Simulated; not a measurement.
A series of calculations on K$_{31}$AgS$_{16}$

Part 1: Relaxation

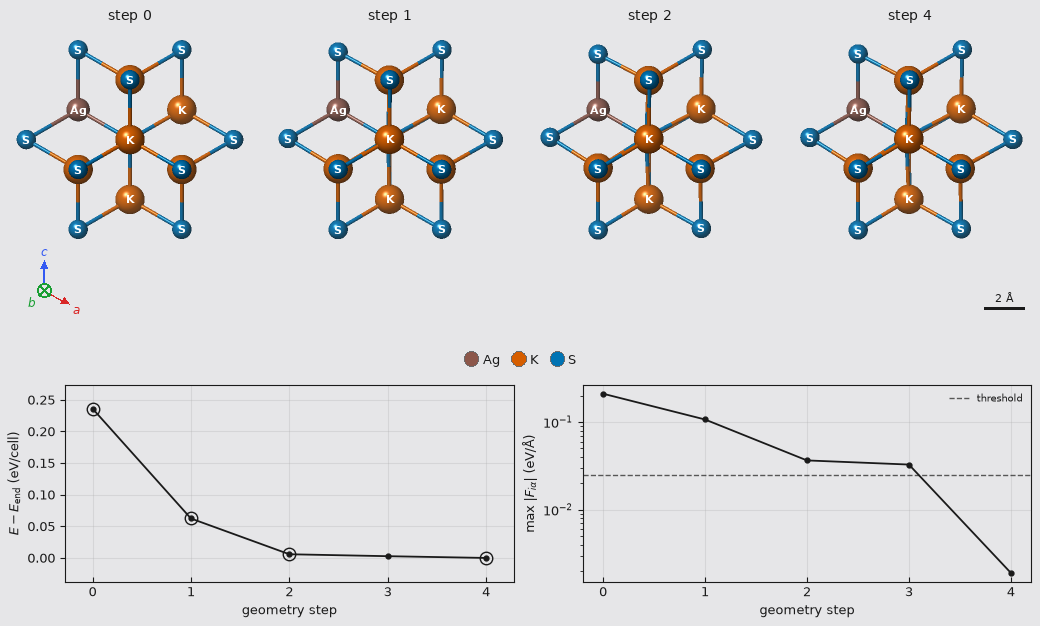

Frames of a relaxation of a defect cell of composition K₃₁AgS₁₆, marked on the history of the run. The picture is a ball-and-stick view of the atoms within 5.8 Å of the atom that moves most (axes of the cell of the calculation (origin shifted)), seen along the b axis.

Case: Ag on a K site (c), charge +0, atoms relaxed at the host's cell.

Computed with DFT PBE, scalar-relativistic, plane waves, PAW. Set-up: plane-wave cutoff 420 eV; k-point mesh 2 × 2 × 2; occupations gaussian; smearing width 0.01 eV; mesh shifted by (0.5, 0.5, 0.5); no spin polarisation; atoms relaxed in a fixed cell; force threshold 0.025 eV/Å; at most 45 steps.

### What happens along the run?

The largest moves, 0.22 Å, are those of S atoms. Largest moves by element: S 0.22 Å, K 0.10 Å. Ag stays in place. The cell stays as it was. Some distances before and after: Ag–S 3.231 → 3.008 Å, K–S 3.231 → 3.107 Å, K–S 3.231 → 3.353 Å, K–S 3.231 → 3.321 Å. Bond angles that change, for instance: S–K–S 109.5° → 104.5°, S–K–S 109.5° → 107.4°. The energy falls by 0.236 eV per cell of the calculation in 4 geometry steps. The largest force component goes from 0.21 to 0.0019 eV/Å. From step 0 to 1: S atoms move most (0.12 Å), energy −0.174 eV per cell of the calculation. From step 1 to 2: S atoms move most (0.12 Å), energy −56.5 meV per cell of the calculation. From step 2 to 4: S atoms move most (0.02 Å), energy −5.8 meV per cell of the calculation.

```json
{"step": "0", "E − E(0), meV/atom": "0.00", "largest force component, eV/Å": "0.2112"}
{"step": "1", "E − E(0), meV/atom": "-3.62", "largest force component, eV/Å": "0.1072"}
{"step": "2", "E − E(0), meV/atom": "-4.80", "largest force component, eV/Å": "0.0366"}
{"step": "3", "E − E(0), meV/atom": "-4.86", "largest force component, eV/Å": "0.0328"}
{"step": "4", "E − E(0), meV/atom": "-4.92", "largest force component, eV/Å": "0.0019"}
```

Part 2: Relaxation

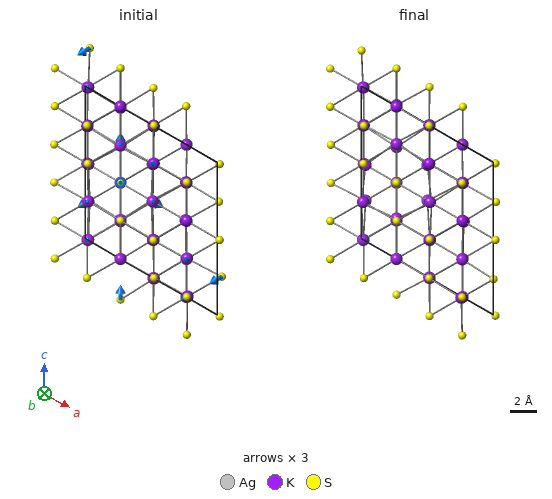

The structure of a defect cell of composition K31AgS16 (cell charge −1) before (left) and after (right) a relaxation, at one scale. The blue arrows give the displacements, 3 times their true length.

A ball-and-stick model of the cell of the calculation (origin shifted), seen along the b axis.

Case: Ag on a K site (c), charge -1, atoms relaxed at the host's cell.

Computed with DFT PBE, scalar-relativistic, plane waves, PAW. (plane-wave cutoff 420 eV; k-point mesh 2 × 2 × 2; occupations gaussian; smearing width 0.01 eV; mesh shifted by (0.5, 0.5, 0.5); collinear spin; atoms relaxed in a fixed cell; force threshold 0.025 eV/Å; at most 45 steps)

### Summarise the run.

The largest moves, 0.42 Å, are those of S atoms. By element the largest moves are S 0.42 Å, K 0.22 Å. Ag stays in place. The cell stays as it was. Near-neighbour distances that change, for instance: Ag–S 3.008 → 3.430 Å, K–S 3.353 → 3.152 Å, K–S 3.310 → 3.158 Å, K–S 3.107 → 3.187 Å. Bond angles that change, for instance: S–K–S 104.5° → 123.0°, S–K–S 107.4° → 102.8°, S–K–S 111.3° → 107.5°. The energy falls by 0.252 eV per cell of the calculation in 5 accepted moves (6 points after the start). Largest force component: 0.091 eV/Å at the start, 0.003 eV/Å at the end. 1 step only repeated the SCF at the same geometry. The run took 6.6 min on 4 threads of Intel(R) Xeon(R) Platinum 8488C (Sapphire Rapids) (shared host), peak memory 4.5 GiB.

Limits of the set-up: the cell is charged, on a uniform background, and energies carry no finite-size correction.

Part 3: Defect

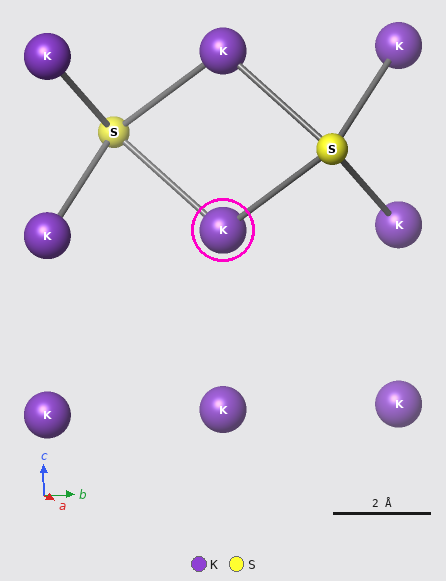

Perfect K₂S. Style: ball-and-stick. Shown: the atoms within 6.0 Å of one point, in a slice 3.4 Å thick across the line of sight, slightly off an axis.

The calculation used an electronic-structure code, DFT PBE, scalar-relativistic, plane waves, PAW. Set-up: plane-wave cutoff 420 eV; k-point mesh 2 × 2 × 2; occupations gaussian; smearing width 0.01 eV; mesh shifted by (0.5, 0.5, 0.5); no spin polarisation. The cell is small and the k-mesh coarse, so the numbers are rough. The axes drawn are those of the host's conventional cell.

A potassium atom is replaced by silver at the ringed place, in charge state 0. The supercell has 48 sites, and the atoms are relaxed at the host's cell.

How do the neighbours respond?

In the host the K atom has 4 S at 3.23 Å, 6 K at 3.73 Å; the Ag atom ends with 4 S at 3.01 Å. Of the host's atoms, a sulfur atom moves furthest from its site, by 0.22 Å. Relaxing the atoms from the host's sites lowers the energy by 0.24 eV. At a tolerance of 0.02 Å the relaxed supercell has space group I-43m.

The relaxed defect, seen from the same direction:

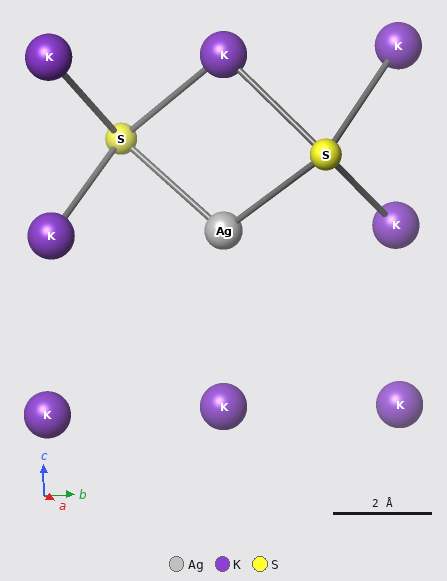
